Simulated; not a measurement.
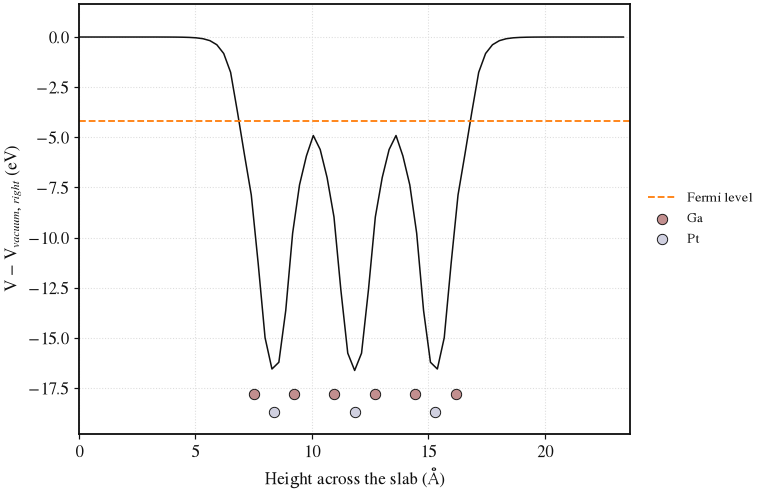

Plane-averaged electrostatic potential energy of an electron across the slab; circles at the bottom mark the heights of the atoms. System: a (111) slab cut from Ga₂Pt (Fm-3m), unrelaxed, ended by Ga planes, 9 atoms in the cell. Level of theory: DFT PBE, scalar-relativistic, plane waves, PAW, no spin polarisation, 9×9×1 k mesh.

The work function is 4.20 eV, the same on both faces. The two vacuum levels agree, so the slab has no net dipole along its normal. The outermost atoms are 8.7 Å apart, which leaves 15.0 Å of vacuum in a cell 23.7 Å high.

The atoms aren't at rest in this cell (largest force 0.3 eV/Å), so the relaxed material can differ. Spin-orbit coupling is left out, which matters for Pt.

The PBE single point behind this (9 atoms in its input) took 14 s of wall time on 4 threads of Arm Neoverse V1, with a peak memory of 1 GiB. The host was shared with other jobs. The program was a development build.
